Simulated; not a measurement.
Start from this file.

```xyz
28
Lattice="6.7400 0.0000 0.0000 0.0000 6.7400 0.0000 0.0000 0.0000 6.7400" Properties=species:S:1:pos:R:3 pbc="T T T"
Zr    2.5275    0.0000    1.6850
Zr    1.6850    2.5275    0.0000
Zr    0.8425    0.0000    5.0550
Zr    5.0550    0.8425    0.0000
Zr    0.0000    1.6850    2.5275
Zr    0.0000    5.0550    0.8425
N     0.4631    0.4631    0.4631
N     5.5181    1.2219    4.5919
N     6.2769    2.9069    0.4631
N     4.5919    5.5181    1.2219
N     0.4631    6.2769    2.9069
N     2.1481    2.1481    2.1481
N     2.9069    0.4631    6.2769
N     1.2219    4.5919    5.5181
Zr    5.8975    3.3700    5.0550
Zr    5.0550    5.8975    3.3700
Zr    4.2125    3.3700    1.6850
Zr    1.6850    4.2125    3.3700
Zr    3.3700    5.0550    5.8975
Zr    3.3700    1.6850    4.2125
N     3.8331    3.8331    3.8331
N     2.1481    4.5919    1.2219
N     2.9069    6.2769    3.8331
N     1.2219    2.1481    4.5919
N     3.8331    2.9069    6.2769
N     5.5181    5.5181    5.5181
N     6.2769    3.8331    2.9069
N     4.5919    1.2219    2.1481
```

**Work out the structure from the coordinates.**

Chemical formula Zr₃N₄. It is body-centred cubic, space group I-43d (No. 220). Cell content 12 Zr, 16 N; Z = 4. Around each Zr lie eight Zr and eight N (3.15 Å to Zr, 2.23 to 2.44 Å to N). The neighbours of N are six Zr in a distorted octahedral arrangement at 2.23 to 2.44 Å. Not all metal-metal contacts are counted. The bonds build a three-dimensional framework.

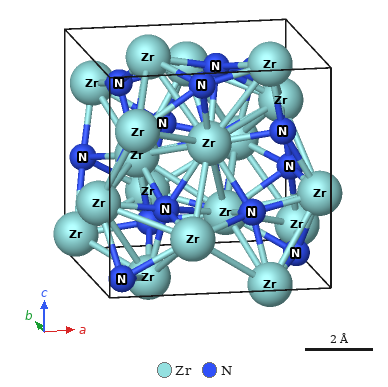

Ball-and-stick representation of a periodic structure, projected slightly off an axis. The frame is the conventional unit cell; atoms at its boundary are shown with their periodic copies. Colours: zirconium light teal, nitrogen blue.

The cell started as a structure as deposited in the Crystallography Open Database. The atoms were relaxed in a fixed cell with DFT, PBE, plane-wave PAW, scalar-relativistic, frozen cores.

At this level of theory the cell isn't at rest (compressed, at 4 GPa), so its distances can differ from those at equilibrium, the more so the softer the solid.

The run behind this (14 atoms in its input) took 9.1 s on 4 threads of Intel Xeon 6975P-C (Granite Rapids), with a peak memory of 0.68 GiB. The command was `dft run input.yaml --threads 4 --pin off --max-ram 8192MiB --backend cpu --events-out ev --progress --plain --runs-dir out`. The host was shared, and the program was a development build.
